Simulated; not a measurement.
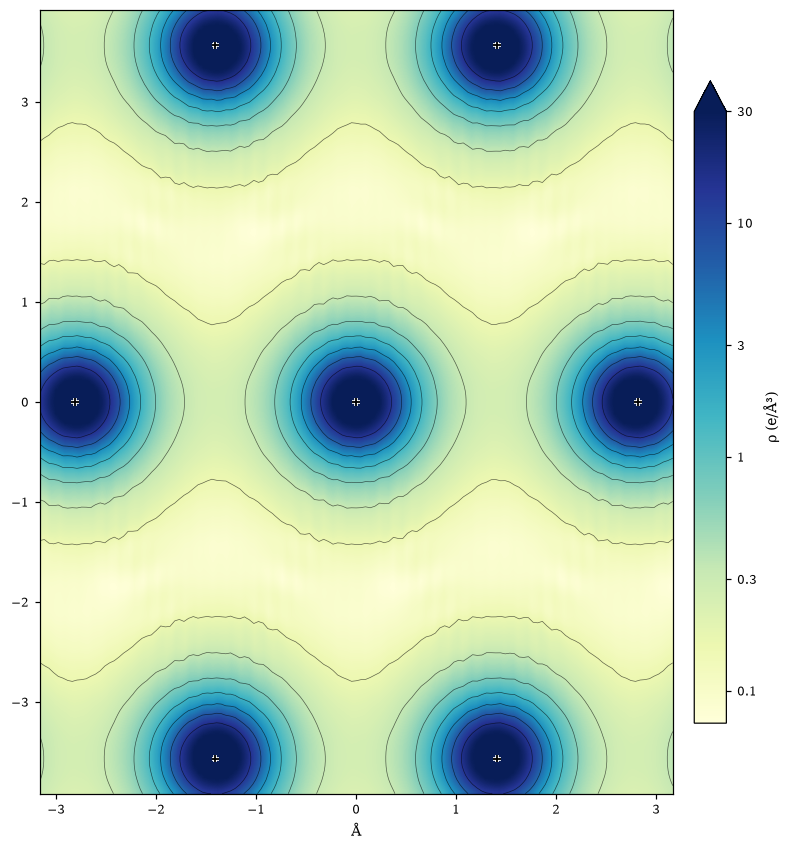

The valence pseudo-density on a plane through atoms (crosses mark nuclei in the plane).

Level of theory: Kohn-Sham DFT of a periodic cell, PBE0, built-in PAW.

Candidates:
A. GeSe, a = 5.69 Å, b = 5.69 Å, c = 5.69 Å, α = 90.00°, β = 90.00°, γ = 90.00°. Space group Fm-3m; a structure from a database of computed crystals, not necessarily the ambient phase; computed pressure about −2 GPa in this cell.
B. Ge, a = 4.89 Å, b = 5.19 Å, c = 2.82 Å, α = 90.00°, β = 90.00°, γ = 90.00°. Space group Imma; a structure from a database of computed crystals, not necessarily the ambient phase; computed pressure about 4 GPa in this cell.

Which candidate gave the map?

Answer. Candidate B: Ge on the (110) plane of the conventional cell, which holds Ge. Ge–Ge (2.82 Å): ρ is about 0.26 e/Å³ halfway.

Of two timed runs behind this (PBE0 single point; inputs of 2 atoms), the shorter took 17 s of wall time and the longer 19 s, on 2 threads of AMD EPYC 7R43 (Zen 3) or AMD EPYC 9R45 (Zen 5). The hosts were shared, so the times are rough. The program was a development build.
